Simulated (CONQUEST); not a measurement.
Run report: W2C, density-of-states run

- system: W2C (6 atoms in the cell)
- method: Kohn-Sham DFT of a periodic cell, OLYP, PseudoDojo NC PBE, no spin polarisation (CONQUEST 1.3)

The structure derives from a Materials Project entry. It belongs to a series of runs on one base structure; here: atoms moved at random by about 0.02 A.

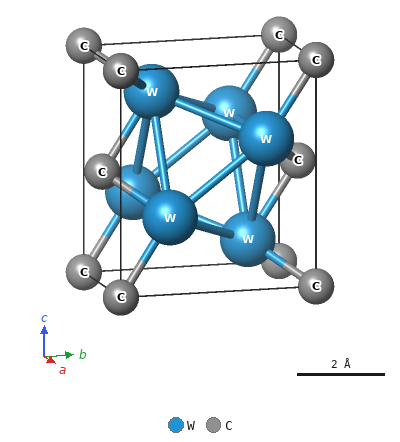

The structure as given in the input (ball-and-stick view of the cell of the calculation, seen slightly off an axis). Near neighbours in the crystal (not all of them lie inside the picture): W has 3 C at 2.11 to 2.16 Å and 12 W at 2.88 to 3.07 Å; C has 6 W at 2.11 to 2.16 Å.

**The input**
```
IO.Title W2C
IO.Coordinates coords.dat
IO.FractionalAtomicCoords F
IO.Iprint 2
IO.Iprint_init 1
General.NumberOfSpecies 2
General.PseudopotentialType hamann
General.FunctionalType -110131
General.DifferentFunctional T
AtomMove.TypeOfRun static
AtomMove.FullStress T
Grid.GridCutoff 80
DM.SolutionMethod diagon
Diag.MPMesh T
Diag.GammaCentred T
Diag.MPMeshX 7
Diag.MPMeshY 5
Diag.MPMeshZ 4
Diag.kT 0.00367493
minE.SCTolerance 1e-6
SC.MaxIters 100
IO.AtomChargeOutput T
IO.writeDOS T
IO.write_proj_DOS T
%block ChemicalSpeciesLabel
1 183.850 W
2 12.010 C
%endblock
```

Run on 1 thread of AMD EPYC (Zen 5), 192 GiB of memory available, shared host.

Launched with:
```bash
Conquest, then PostProcessCQ with the Process lines added to Conquest_input
```

**What the program printed**
```
Simulation cell dimensions:     5.8015 a0 x     8.8409 a0 x    10.0486 a0

      Atomic coordinates (a0)
         Atom         X         Y         Z  Species
            1    0.0117    2.2279    3.4228        1
            2    2.9124    2.2279    8.4471        1
            3    0.0076    6.5874    6.6794        1
            4    2.9084    6.5874    1.6551        1
            5    2.9000    0.0054    5.0216        2
            6    5.8008    0.0054   10.0459        2

         Monkhorst-Pack mesh:   7 x   5 x   4 gamma-centred
        This calculation includes non-local pseudopotentials,
         with a maximum core radius of      7.96707561

    Job title: W2C
    Job to be run: static calculation

    Ground state search:
      Support functions represented with PAO basis
      1:1 PAO to SF mapping
      Non-spin-polarised electrons
      Solving for the K matrix using diagonalisation
      Using Fermi-Dirac smearing

    Integration grid size:     24 x   36 x   48

    Integration grid spacing:  0.242 a0 x 0.246 a0 x 0.209 a0

    Number of species:  2
    --------------------------------------------------------
    |   #  mass (au)  Charge (e)  SF Rad (a0)  NSF  Label  |
    --------------------------------------------------------
    |   1    183.850      14.000        8.350   16  W      |
    |   2     12.010       4.000        6.631    8  C      |
    --------------------------------------------------------
          SCF tolerance:                 0.00000100
          SCF iterations:               100

    LibXC version:  6. 2. 2
    Using the GGA functional Handy & Cohen OPTX 01
    Using the GGA functional Lee, Yang & Parr

           radial cut-off to be used is taken to be max PAO cut-off radius for this species:    7.967076

           greatest ang. mom. for making density from PAOs:  2

           radial cut-off to be used is taken to be max PAO cut-off radius for this species:    6.247137

           greatest ang. mom. for making density from PAOs:  1
    Minimum blocs/proc is      648. Maximum blocs/proc is      648
    set_atom_dens: In set_atomic_density, electrons :      64.000000000000
 matrix_size & matrix_size_padH =           80          80

    Screened ion int: energy:    -219.382553720035 Ha

    new_SC_potl: Starting.  Tolerance:  0.10000E-05

    PulayMixSC: Starting Pulay mixing, A_up =  0.500 A_dn =  0.500
    PulayMixSC: Spin non-polarised calculation.
          Harris-Foulkes Energy            :      -316.240467008542794 Ha
          GroundState Energy (E-(1/2)TS)   :      -316.242759341828844 Ha
          Free Energy (E-TS)               :      -316.245051675114894 Ha
          DFT Total Energy                 :      -315.894870354595582 Ha
          Total number of electrons        :        63.999999999999169
    PulayMixSC: Pulay iteration     1 residual:              0.39143E-02
          Harris-Foulkes Energy            :      -316.186137961882196 Ha
          GroundState Energy (E-(1/2)TS)   :      -316.187844552507329 Ha
          Free Energy (E-TS)               :      -316.189551143132519 Ha
          DFT Total Energy                 :      -315.984320929989167 Ha
          Total number of electrons        :        64.000017091212470
    PulayMixSC: Pulay iteration     2 residual:              0.25220E-02
          Harris-Foulkes Energy            :      -316.132776001137358 Ha
          GroundState Energy (E-(1/2)TS)   :      -316.134883342610635 Ha
          Free Energy (E-TS)               :      -316.136990684083912 Ha
          DFT Total Energy                 :      -316.126307614712346 Ha
          Total number of electrons        :        64.000021815198224
    PulayMixSC: Pulay iteration     3 residual:              0.49099E-03
          Harris-Foulkes Energy            :      -316.133057443494977 Ha
          GroundState Energy (E-(1/2)TS)   :      -316.135079067822289 Ha
          Free Energy (E-TS)               :      -316.137100692149545 Ha
          DFT Total Energy                 :      -316.120270087985546 Ha
          Total number of electrons        :        64.000028178815469
    PulayMixSC: Pulay iteration     4 residual:              0.50467E-03
          Harris-Foulkes Energy            :      -316.132205916532257 Ha
          GroundState Energy (E-(1/2)TS)   :      -316.134230719755408 Ha
          Free Energy (E-TS)               :      -316.136255522978502 Ha
          DFT Total Energy                 :      -316.126035848009053 Ha
          Total number of electrons        :        64.000029685978618
    PulayMixSC: Pulay iteration     5 residual:              0.35078E-03
          Harris-Foulkes Energy            :      -316.131263401816796 Ha
          GroundState Energy (E-(1/2)TS)   :      -316.133321579226561 Ha
          Free Energy (E-TS)               :      -316.135379756636269 Ha
          DFT Total Energy                 :      -316.131260232193199 Ha
          Total number of electrons        :        64.000032203944457
    PulayMixSC: Pulay iteration     6 residual:              0.15632E-04
          Harris-Foulkes Energy            :      -316.131262779767042 Ha
          GroundState Energy (E-(1/2)TS)   :      -316.133320418303981 Ha
          Free Energy (E-TS)               :      -316.135378056840921 Ha
          DFT Total Energy                 :      -316.131262636823067 Ha
          Total number of electrons        :        64.000031843059915
    PulayMixSC: Pulay iteration     7 residual:              0.38926E-05
          Harris-Foulkes Energy            :      -316.131262401601646 Ha
          GroundState Energy (E-(1/2)TS)   :      -316.133320206516657 Ha
          Free Energy (E-TS)               :      -316.135378011431612 Ha
          DFT Total Energy                 :      -316.131262379132750 Ha
          Total number of electrons        :        64.000031980762657
    PulayMixSC: Pulay iteration     8 residual:              0.86454E-06
    PulayMixSC: Reached SCF tolerance of  0.86454E-06 after      8 iterations
      | Number of electrons      =        64.000032
      |* band energy as 2Tr[K.H] =       -77.981349489721822 Ha
      |  screened ion-ion energy =      -219.382553720034849 Ha
      |  Ha correction           =         1.565213911693573 Ha
      |  XC correction           =       -20.332526936310416 Ha
      | GS Energy as E-(1/2)TS   =      -316.133320206516657 Ha
      | Free Energy as E-TS      =      -316.135378011431612 Ha
      |* Harris-Foulkes energy   =      -316.131262401601646 Ha
      |* DFT total energy        =      -316.131262379132750 Ha
      |  estimated accuracy      =        -0.000000022468896 Ha
    get_E_and_F: Change in energy during last step of electronic optimisation:  0.37817E-06

    BIBLIOGRAPHY: Please consider citing the following references in the conquest.bib file

    CONQUEST:         Bowler2002pt, Miyazaki2004, Nakata2020
    Basis:            Bowler2019
    DM:               Bowler:2006xr
    Pseudopotentials: Hamann2013, Bowler2019
    XC references from LibXC:
      C. Lee, W. Yang, and R. G. Parr.,  Phys. Rev. B 37, 785 (1988)

    Warnings written to file Conquest_warnings; please check
```

**File coords.dat**
```
    5.8015454535     0.0000000000     0.0000000000
    0.0000000000     8.8409476138     0.0000000000
    0.0000000000     0.0000000000    10.0485714869
6
  0.0116669079   2.2279011168   3.4228248084 1 T T T
  2.9124396346   2.2279011168   8.4471105519 1 T T T
  0.0076435361   6.5874254308   6.6793909773 1 T T T
  2.9084162629   6.5874254308   1.6551052339 1 T T T
  2.9000214266   0.0053664552   5.0215776534 2 T T T
  5.8007941533   0.0053664552  10.0458633969 2 T T T
```

**File PostProcessCQ.log**
```
CONQUEST charge density conversion and STM image simulation

D. R. Bowler (UCL) and A. Nakata (NIMS)

  Creating projected density of states (pDOS); also generating DOS

  Calculating density of states (DOS)
    Reading k-points from eigenvalues file, not setting from input file
    Fermi level:     -0.22710 Ha   (=    -6.180 eV)
  Reading bands between   -0.100E+13Ha and    0.100E+13Ha
  Bands     1 to    80 were written out by CONQUEST
  DOS lower limit set by user:     -0.67710 Ha
  DOS upper limit set by user:      0.12290 Ha
  Sigma set by user:     0.002000 Ha
  Dividing DOS into   501 bins of width     0.001632 Ha
 iDOS_low is    17.999999985599910
  DOS between      -0.685 Ha and Ef integrates to       28.000 electrons
  DOS between      -0.685 Ha and       0.131 Ha integrates to       58.223 electrons

  Calculating projected density of states (DOS)
    Resolving in l
    Producing pDOS for all atoms in cell
  Opening block file: hilbert_make_blk.dat
  Original run on        1 processors
  Results of integrating pDOS between      -0.685 and       0.131 Ha (electrons per atom).
       Atom       Total        l=0        l=1        l=2
          1       5.194      0.557      0.036      4.602
          2       5.194      0.557      0.036      4.602
          3       5.205      0.560      0.035      4.609
          4       5.205      0.560      0.035      4.609
          5       3.601      0.088      3.513      0.000
          6       3.601      0.088      3.513      0.000
  Integrated pDOS:      28.000 electrons
```

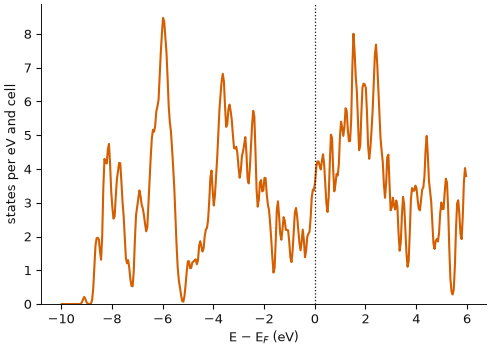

Density of states from the levels on the mesh of the run, whose fine structure reflects that mesh, with energies from the Fermi level of the run. At the top of the window the curve may fall because the computed bands end.

**Key numbers**

| quantity | value |
| --- | --- |
| outcome | converged |
| space group (tolerance 0.01 Å) | P1 (1) |
| electrons treated | 64 |
| free energy | −8602.4819 eV |
| Fermi energy of the self-consistent step | −6.180 eV |
| gap on the k-point mesh | none (metallic) |
| wall time | 55 s |
| peak memory | 0.51 GiB |

**Remarks**

Further notes kept with the run: read_and_write: Functional in input file differs to pseudopotential but proceeding: -110131 101. Points of doubt noted for this run: potential of other functional; small atomic basis. Spin–orbit coupling is left out, which matters for W.
